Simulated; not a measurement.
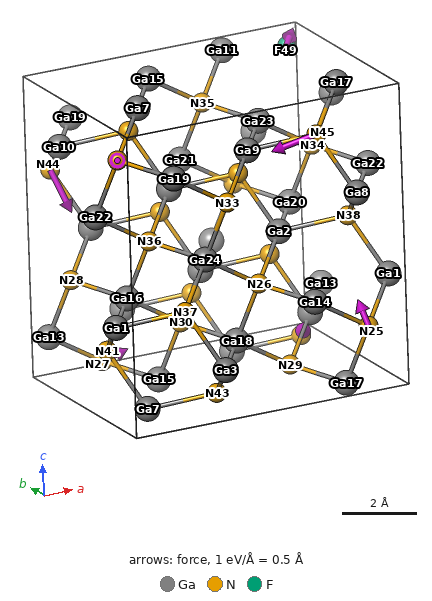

Starting geometry of a defect cell of composition Ga$_{24}$N$_{24}$F with the computed forces as purple arrows. Style: ball-and-stick. Shown: the cell of the calculation, slightly off an axis.

Case: F interstitial, charge +0, atoms relaxed at the host's cell.

All numbers below come from DFT PBE, scalar-relativistic, plane waves, PAW. (plane-wave cutoff 420 eV; k-point mesh 2 × 2 × 2; occupations gaussian; smearing width 0.01 eV; mesh shifted by (0.5, 0.5, 0.5); collinear spin; atoms relaxed in a fixed cell; force threshold 0.025 eV/Å; at most 45 steps)

Q: What follows when this structure is relaxed?

A: It isn't relaxed: the largest force vector, on N atoms, is 2.68 eV/Å. The final displacements follow the starting forces only in part (cosine between the two patterns 0.82). The largest moves, 0.13 Å, are those of N atoms. Largest moves by element: N 0.13 Å, Ga 0.07 Å, F 0.07 Å. The cell stays as it was. Some distances before and after: Ga–N 1.967 → 1.908 Å, Ga–N 1.975 → 2.033 Å, F–Ga 2.055 → 2.002 Å, Ga–N 1.975 → 1.930 Å. Among the angles between lasting bonds that change: N–Ga–N 109.8° → 117.8°, Ga–N–Ga 109.8° → 103.9°, N–Ga–F 64.7° → 70.5°. The energy falls by 0.863 eV per cell of the calculation in 5 accepted moves (6 points after the start). Largest force component: 2.3 eV/Å at the start, 0.0012 eV/Å at the end. 1 step only repeated the SCF at the same geometry. The program noted that the starting moments weren't kept.

Limits of the set-up: the k-point mesh is coarse for a cell with partly filled bands; the periodic images lie only 8.3 Å apart, so the values are limited by the cell's size.

Cost: the PBE relaxation behind this (49 atoms in its input) needed 4.2 min on 4 threads (processor not recorded). The command was `dft run input.yaml --threads 4 --pin off --max-ram 6144MiB --backend cpu --events-out ev --progress --plain --runs-dir out`. The program was a development build.
